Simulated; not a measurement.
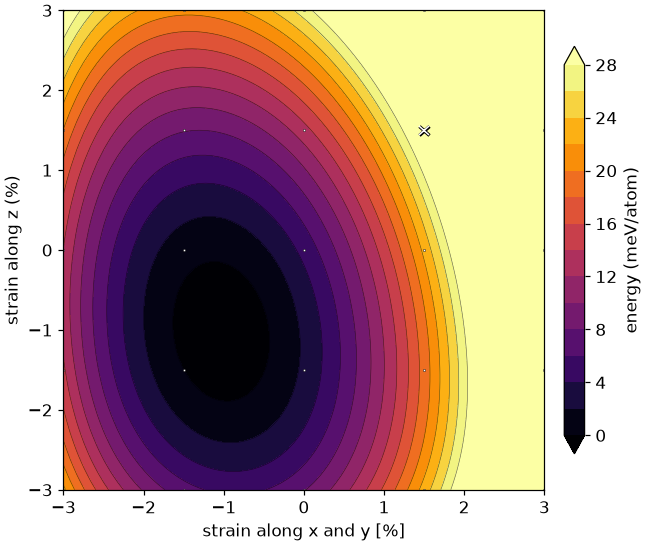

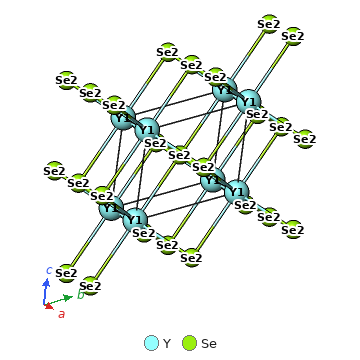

Energy landscape of YSe (Fm-3m, No. 225; 2 atoms in the cell). 
- The cell is strained homogeneously, by one strain along x and y and another along z, with fractional coordinates fixed (x, y and z along the cube axes).
- First axis: strain along x and y. Second axis: strain along z.
- Grid: 5 × 5 points. At 1 point there is no value.
- Energies: meV/atom, counted from the lowest grid point.
- The reference cell is the one listed in the database, not relaxed at this level.
- Theory: DFT PBEsol, scalar-relativistic, plane waves, PAW. Settings: cutoff 420 eV, k-mesh 14×14×14, gaussian smearing 0.15 eV, no spin polarisation.

Drawn: filled contours, crosses at grid points without a value, dots at the grid points, one colour for all values above the top of the scale. Between grid points the surface is interpolated. The second picture is the reference structure.

### Describe this landscape.

The lowest grid point is at strain along x and y = −1.5 %, strain along z = −1.5 %. The bottom of the well lies between grid points, at about strain along x and y = −1.0 %, strain along z = −1.0 %, about 1.2 meV/atom lower on the interpolated surface. It is the only kind of minimum in the scanned range. The highest grid point, strain along x and y = 3.0 %, strain along z = 3.0 %, lies 80.3 meV/atom above the lowest. Round the minimum the two coordinates are weakly coupled (coupling 0.13 in units of the two stiffnesses).

The values on the grid:

```tsv
strain along z ↓, strain along x and y →	−3.0	−1.5	0.0	1.5	3.0
3.0	31.0	20.6	27.1	47.8	80.3
1.5	19.9	8.1	13.3	–	63.6
0.0	14.0	0.9	4.6	22.5	52.2
−1.5	14.4	0.0	2.4	18.9	47.0
−3.0	22.5	6.8	7.9	22.9	49.5
```
